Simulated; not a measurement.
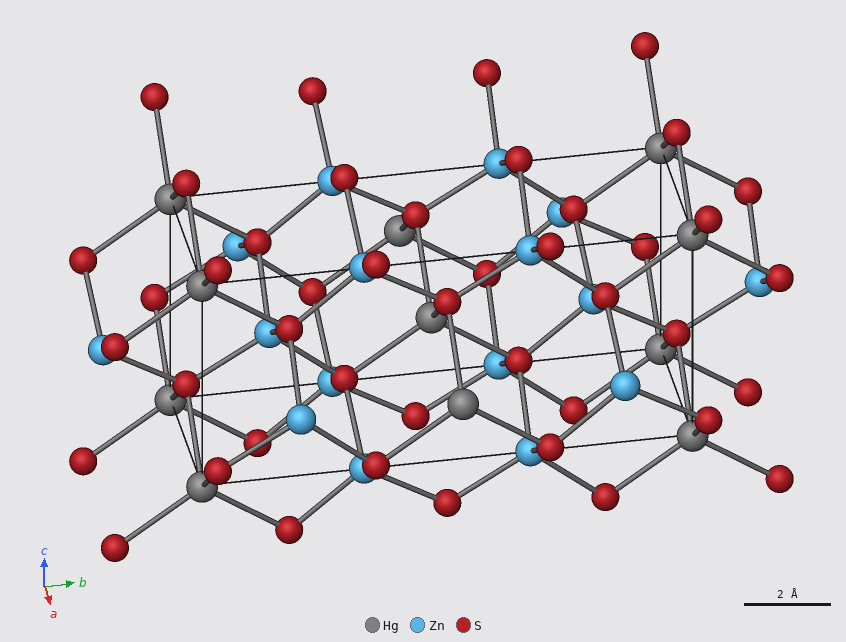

Ball-and-stick model, viewed from a general direction. One conventional unit cell is framed, with atoms on its boundary repeated. The bonded neighbours beyond the faces are included.

Zn2HgS3, space group Imm2 (No. 44), a = 3.88 Å, b = 11.70 Å, c = 5.56 Å, α = 90.00°, β = 90.00°, γ = 90.00°.

Method used: DFT PBEsol, scalar-relativistic, plane waves, PAW. It ran with wavefunction cutoff 420 eV, k-points about 0.17 Å⁻¹ apart, Gaussian smearing of 0.1 eV, no spin polarisation.

Does it come out as a metal, or with a gap?

A semiconductor at this level, with a gap of 0.93 eV.

Is the cell compressed or stretched against its equilibrium volume?

The computed pressure is 0.0 GPa, close to zero.

Starting structure: a structure listed in the Materials Project, with elements exchanged, so it need not be a known form of the compound. Earlier steps of the study may have refined or changed the cell and positions. A calculation with the program used it as input.

The run behind this (6 atoms in its input, 3 SCF iterations) took 45 s of wall time on one thread of Intel Xeon 6975P-C (Granite Rapids), with a peak memory of 0.82 GiB. The host was shared, and the program was a development build.
